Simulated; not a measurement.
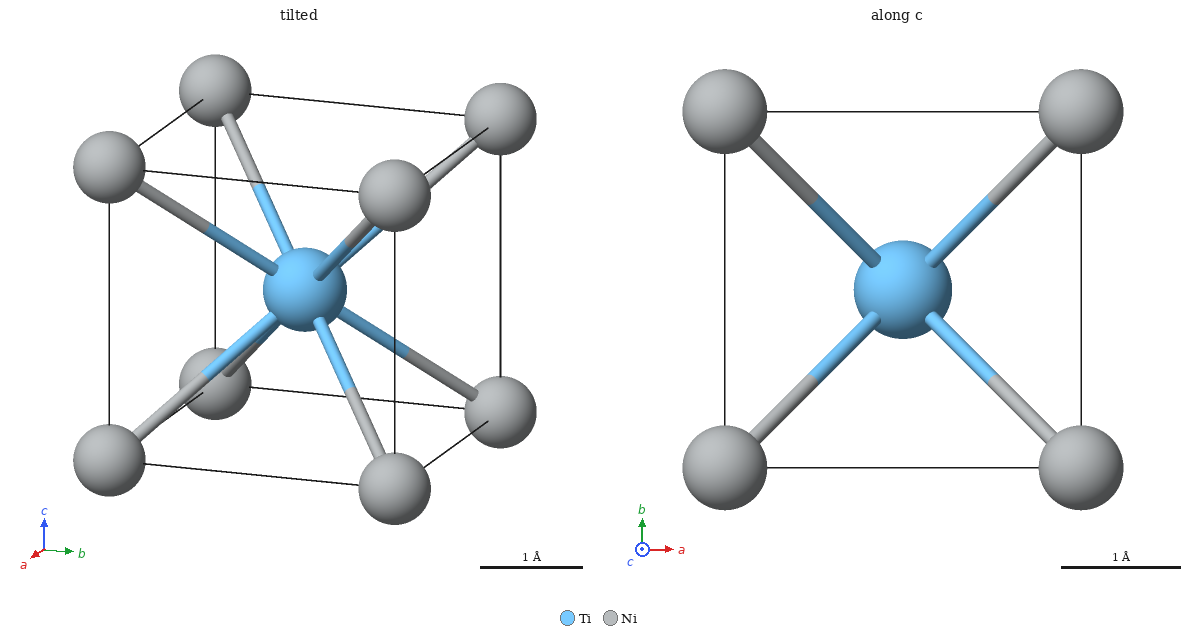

Ball-and-stick drawing of the structure, looking slightly off an axis and along the c axis. The conventional unit cell is outlined; an atom on or near a face, edge or corner is repeated at each equivalent position.

TiNi, caesium chloride (CsCl, B2) type, space group Pm-3m (No. 221), a = 3.010 Å, b = 3.010 Å, c = 3.010 Å, α = 90.00°, β = 90.00°, γ = 90.00°. The structure comes from a structure as deposited in the Crystallography Open Database. Earlier steps of the study, as a rule a relaxation of our own, may have changed the cell and positions, so they can lie some per cent off the listed ones. It was run through an electronic-structure code as a DFT input.

This one geometry was computed with an electronic-structure code (DFT, plane waves, PAW) at five levels of theory: PBEsol, PBE, r2SCAN, PBE with spin-orbit coupling and LDA.

### Which level gives the highest pressure at this volume, and what does that say about its equilibrium volume?

Highest: PBE (0.1 GPa) and PBE with spin-orbit coupling (0.1 GPa), which points to the largest equilibrium volume. Lowest, with the smallest volume: LDA (-12.0 GPa). Levels within 0.5 GPa of each other can't be told apart.

### How does the band gap change with the level of theory?

All levels give a metal.

### Collect the results in a table.

| level | cutoff (eV) | k-mesh of the run's cell | gap (eV) | pressure (GPa) |
| --- | --- | --- | --- | --- |
| PBEsol | 420 | 12×12×12 | metal | -6.5 |
| PBE | 420 | 12×12×12 | metal | 0.1 |
| r2SCAN | 500 | 12×12×12 | metal | -3.5 |
| PBE with spin-orbit coupling | 420 | 12×12×12 | metal | 0.1 |
| LDA | 420 | 12×12×12 | metal | -12.0 |

Gaps are taken on the k-mesh, the band path or extra points of each run.

Wall times with 2 atoms in the input: PBE single point, 0.86 s; LDA single point, 3.3 s; PBEsol single point, 4.1 s; r2SCAN single point, 9.1 s; PBE single point with spin-orbit coupling, 61 s. They ran on 4 threads of Arm Neoverse V1. Launch command: `dft run input.yaml --threads 4 --pin off --max-ram 7168MiB --backend cpu --events-out ev --progress --plain --runs-dir out`. Each time covers all that its run computed. The hosts were shared, so the times are rough. The program was a development build.
